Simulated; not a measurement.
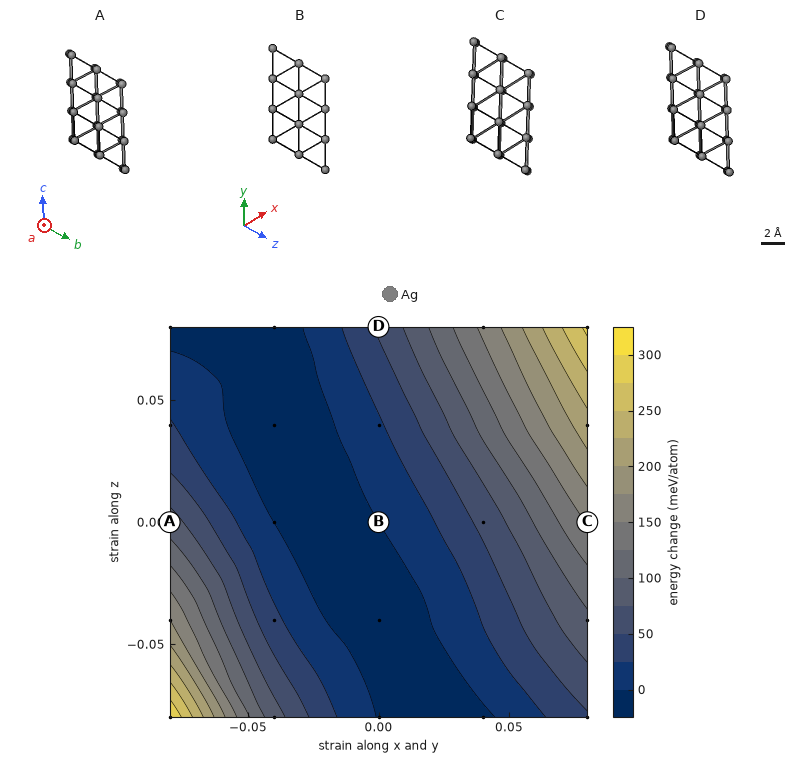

Energy scan for a crystal of Ag (Im-3m), in which the cell is strained equally along x and y and separately along z, with the atoms kept at their fractional coordinates. x, y and z are the Cartesian axes of the input. The map is interpolated between the computed points (dots). The lettered frames are marked on it. Style: ball-and-stick. Shown: the cell of the calculation, repeated 2 × 2 × 3 with one cell outlined, along the a axis.

The calculation used an electronic-structure code, DFT r2SCAN, scalar-relativistic, plane waves, PAW. Set-up: plane-wave cutoff 650 eV; k-point mesh 20 × 20 × 20; occupations gaussian; smearing width 0.15 eV; no spin polarisation. Energies (free energies at the smearing named) are counted from the cell as listed in its source, which wasn't relaxed.

**What does the map show?**

In pairs of (strain along x and y; strain along z): the lowest computed point lies at (−0.040, 0.040) (−12 meV/atom), the highest at (−0.080, −0.080) (300 meV/atom). The valley is tilted: raising the in-plane strain is made harder by raising the strain along z (cross term 1.23 of the geometric mean of the two curvatures). Over the ranges scanned the energy rises more along the first axis, the in-plane strain. The pressure runs from −12.6 GPa at (0.080, 0.080) to 37.8 GPa at (−0.080, −0.080). The frames lie at A (−0.080, 0.000): 87 meV/atom, B (0.000, 0.000): 0 meV/atom, C (0.080, 0.000): 152 meV/atom, D (0.000, 0.080): 54 meV/atom.

The computed points:

Rows: strain along x and y; columns: strain along z; values in meV/atom; a dash marks a point that wasn't computed.

|  | −0.080 | −0.040 | 0.000 | 0.040 | 0.080 |
| --- | --- | --- | --- | --- | --- |
| −0.080 | 300 | 176 | 87 | 27 | −9 |
| −0.040 | 88 | 32 | 0 | −12 | −9 |
| 0.000 | −1 | −10 | 0 | 22 | 54 |
| 0.040 | −5 | – | 57 | – | 156 |
| 0.080 | 47 | 95 | 152 | 215 | 281 |

Timing: 23 of the runs behind this (r2SCAN single point) took 12 to 46 s of wall time each (median 33 s), on one thread of AMD EPYC (Zen 3). Launch command: `dft run input.yaml --threads 1 --pin off --max-ram 2560MiB --backend cpu --events-out ev --progress --plain --runs-dir out`. The hosts were shared, so the times are rough. The program was a development build.
